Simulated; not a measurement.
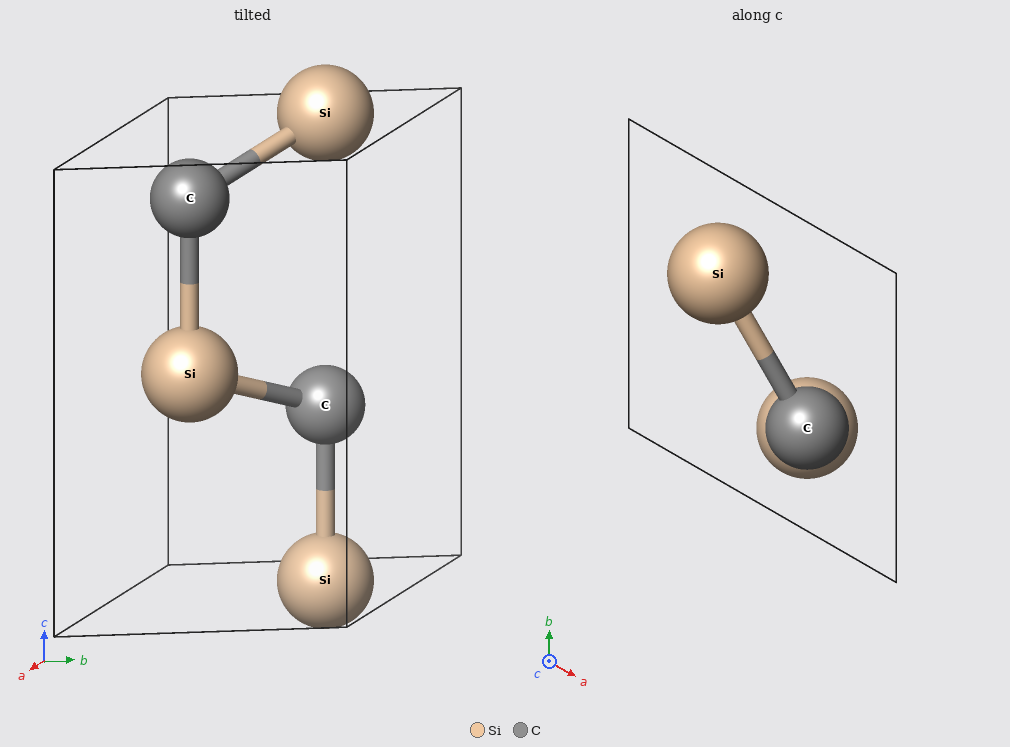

The figure gives a ball-and-stick picture of the atoms, viewed slightly off an axis and along the c axis. The wireframe shows the conventional unit cell. Cell: a = 3.092 Å, b = 3.092 Å, c = 5.074 Å, α = 90.00°, β = 90.00°, γ = 120.00°.

What can be read from this drawing?

- This is SiC.
- The lattice is primitive hexagonal and the space group P6_3mc (No. 186).
- This arrangement goes by the name wurtzite.
- One cell contains 2 Si, 2 C, 4 atoms in all.
- The coordination shell of Si holds four C in a tetrahedral arrangement at about 1.9 Å. The C atoms are each bonded to four Si in a tetrahedral arrangement at about 1.9 Å.
- The bonds build a three-dimensional framework.

Starting structure: a structure as deposited in the Crystallography Open Database. Earlier steps of the study, as a rule a relaxation of our own, may have changed the cell and positions, so they can lie some per cent off the listed ones. It was the input of a calculation with the program.

A run of the calculation behind this (4 atoms in its input, 2 SCF iterations) needed 9.7 s (wall time) on one thread of Intel Xeon at 2.7 GHz, with a peak memory of 0.43 GiB. The host was shared, and the program was a development build.
